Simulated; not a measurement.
# Calculations on CsCl

Part 1: Vibrations

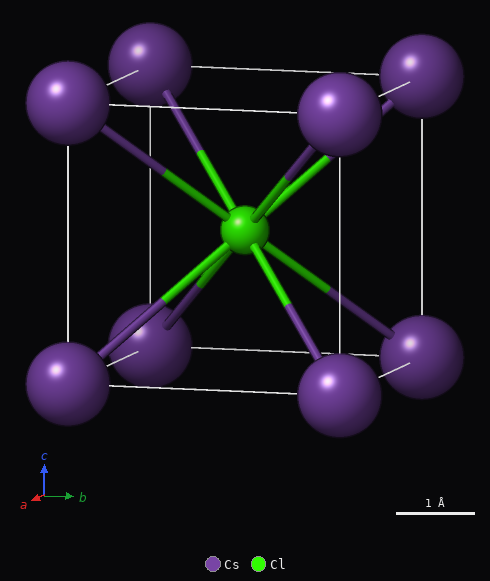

Lattice vibrations of crystalline CsCl relaxed at 12 GPa, space group Pm-3m (No. 221), at the zone centre. Style: ball-and-stick. Shown: the cell of the calculation, slightly off an axis.

The calculation used an electronic-structure code, DFT LDA, scalar-relativistic, plane waves, PAW. (plane-wave cutoff 420 eV; k-point mesh 6 × 6 × 6; occupations fixed; target pressure 12 GPa; no spin polarisation)

Frequencies are those without the non-analytic (LO–TO) term.

### Which optical modes does it have, at what frequencies, and is it stable there?

The calculation's cell holds 2 atoms, so there are 3 optical modes, in 1 level. The optical modes span T₁u. No level is unstable.

```json
{"level": "1", "symmetry": "T₁u", "frequency (cm⁻¹)": "197", "activity": "infrared-active"}
```

The modes drawn as arrows (one member of each degenerate set):

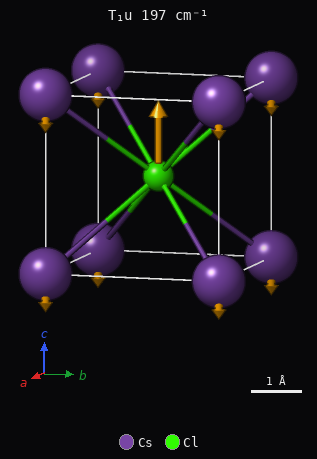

Part 2: Softest mode

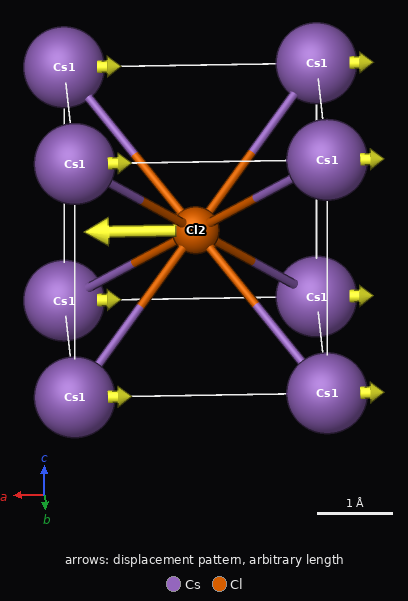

The lowest optical mode of solid CsCl relaxed at 40 GPa, space group Pm-3m (No. 221), at the zone centre. Displacements are drawn as yellow arrows; their common scale and sign are arbitrary. Style: ball-and-stick. Shown: the cell of the calculation, from a free direction.

These are results of DFT LDA, scalar-relativistic, plane waves, PAW, not measurements.

Input file:
```yaml
crystal:
  lattice:
    - [3.3808162033, 0.0, 0.0]
    - [0.0, 3.3808162033, 0.0]
    - [0.0, 0.0, 3.3808162033]
  atoms:
    - { symbol: Cs, position: [0.0, 0.0, 0.0] }
    - { symbol: Cl, position: [0.5, 0.5, 0.5] }
basis:
  ecutwfc: 420
kpoints:
  mp_grid: { grid: [8, 8, 8] }
hamiltonian:
  xc: lda
scf:
  occupations: { method: fixed }
output:
  eigenvalues: true
phonons:
  method: dfpt
  dielectric: true
  rigid_motions: translations
  eigenvectors: true
```

Command:
```bash
dft run input.yaml --threads 1 --pin off --max-ram 1228MiB --backend cpu --events-out ev --progress --plain --runs-dir out
```

Frequencies are those without the non-analytic (LO–TO) term.

Q: Is the structure stable against all modes at this point?

A: Yes: this softest mode has a real frequency, and so have all others here. That speaks for this wave vector alone: the rest of the zone wasn't checked in this run. This is the T₁u mode (triply degenerate; one member of the set is drawn) at 287 cm⁻¹, the only optical level, infrared-active by symmetry. The Cl sublattice moves against the Cs sublattice, along a; the kinetic energy is shared as Cl 79 %, Cs 21 %. Its infrared intensity is 5.8 (D/Å)²/amu for the set. The value is the transverse one; the longitudinal partner lies at 323 cm⁻¹.

Part 3: Softest mode

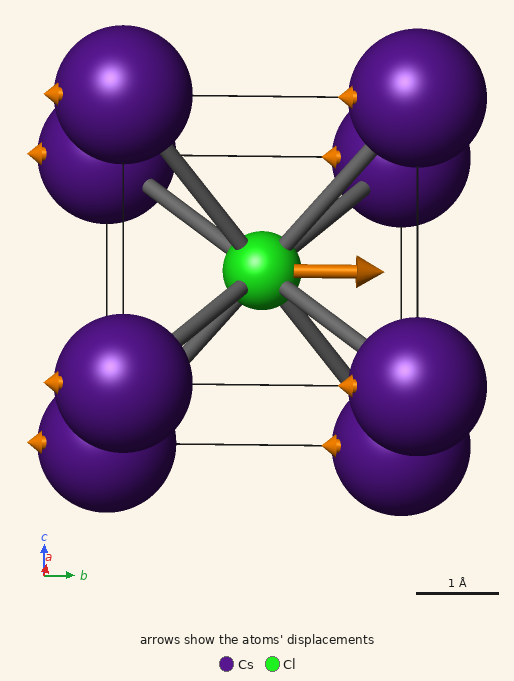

The lowest optical mode of solid CsCl relaxed at 20 GPa, space group Pm-3m (No. 221), at the zone centre. The orange arrows are the displacements of the atoms (eigenvector over the root of the mass), of arbitrary overall length and sign. Style: ball-and-stick. Shown: the cell of the calculation, from a free direction.

The calculation used DFT PBE, scalar-relativistic, plane waves, PAW. (plane-wave cutoff 420 eV; k-point mesh 6 × 6 × 6; occupations fixed; target pressure 20 GPa; no spin polarisation)

Frequencies are those without the non-analytic (LO–TO) term.

**Is the structure stable against all modes at this point?**

Yes: this softest mode has a real frequency, and so have all others here. That speaks for this wave vector alone: the rest of the zone wasn't checked in this run. This is the T₁u mode (triply degenerate; one member of the set is drawn) at 26.5 meV, the only optical level, infrared-active by symmetry. The Cl sublattice moves against the Cs sublattice, along b; the kinetic energy is shared as Cl 79 %, Cs 21 %. Its infrared intensity is 5.2 (D/Å)²/amu for the set. The value is the transverse one; the longitudinal partner lies at 256 cm⁻¹.

Wall time of the runs: PBE phonon run, 33 s; LDA phonon run (2 runs), 31 to 39 s each. They ran on one thread of Arm Neoverse N1. Each time covers all that its run computed. The hosts were shared with other jobs. The program was a development build.
